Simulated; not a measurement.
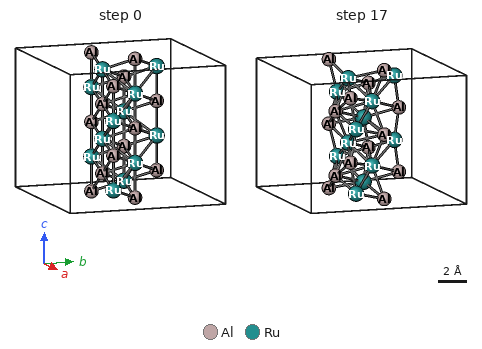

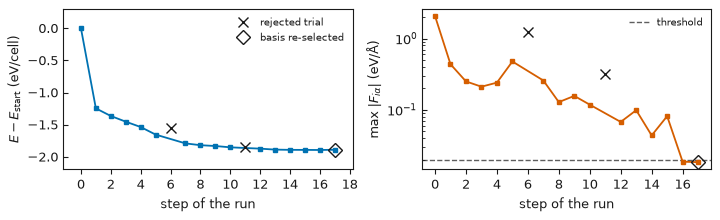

First and last geometry of a relaxation of a wire of composition AlRu, with the history of the run. Style: ball-and-stick. Shown: the 2 repeat of the cell, with the vacuum cut short, slightly off an axis.

Case: wire along [1 1 1], 12 atoms a period.

All numbers below come from DFT PBEsol, scalar-relativistic, plane waves, PAW. (plane-wave cutoff 420 eV; k-point mesh 1 × 1 × 11; occupations gaussian; smearing width 0.05 eV; no spin polarisation; cell relaxed at fixed a, b, alpha, beta, gamma; force threshold 0.02 eV/Å; at most 45 steps)

Q: Did the run converge, and what did it change?

A: It converged. The largest moves relative to the centre of the atoms, 0.70 Å, are those of Al atoms. Largest moves by element: Al 0.70 Å, Ru 0.49 Å. Along the periodic axis the drawn cell goes c 10.311 → 9.567 Å (−7.2 %). Some distances before and after: Ru–Ru 2.976 → 2.405 Å, Ru–Ru 2.976 → 2.428 Å, Ru–Ru 2.976 → 2.490 Å, Al–Ru 2.578 → 2.902 Å. Bond angles that change, for instance: Ru–Al–Ru 180.0° → 132.7°, Ru–Al–Ru 180.0° → 138.6°, Al–Ru–Al 70.5° → 108.0°. After 14 accepted moves (17 points after the start) the energy has fallen by 1.891 eV per cell of the calculation. Largest force component: 2.1 eV/Å at the start, 0.018 eV/Å at the end. The line search rejected the trial steps at points 6, 11 of the run, counted from 0. The SCF was repeated once at an unchanged geometry on a basis and grid sized afresh for the cell, which shifted the energy by 3.5 meV per cell of the calculation at most. The run took 5.7 min on 4 threads of Arm Neoverse V1, with other jobs on the host, peak memory 1.8 GiB.

```tsv
step	E − E(0), meV/atom	largest force component, eV/Å	note
0	0.00	2.0646	
1	-103.88	0.4363	
2	-113.75	0.2505	
3	-121.12	0.2112	
4	-128.07	0.2408	
5	-137.86	0.4764	
6	-129.71	1.2450	rejected
7	-149.29	0.2579	
8	-151.62	0.1285	
9	-152.67	0.1569	
10	-154.38	0.1182	
11	-154.17	0.3131	rejected
12	-156.10	0.0677	
13	-157.34	0.0989	
14	-157.66	0.0438	
15	-157.72	0.0816	
16	-157.83	0.0188	
17	-157.55	0.0185	same geometry, new basis
```

Limits of the set-up: the k-point mesh may be coarse for a cell with partly filled bands.
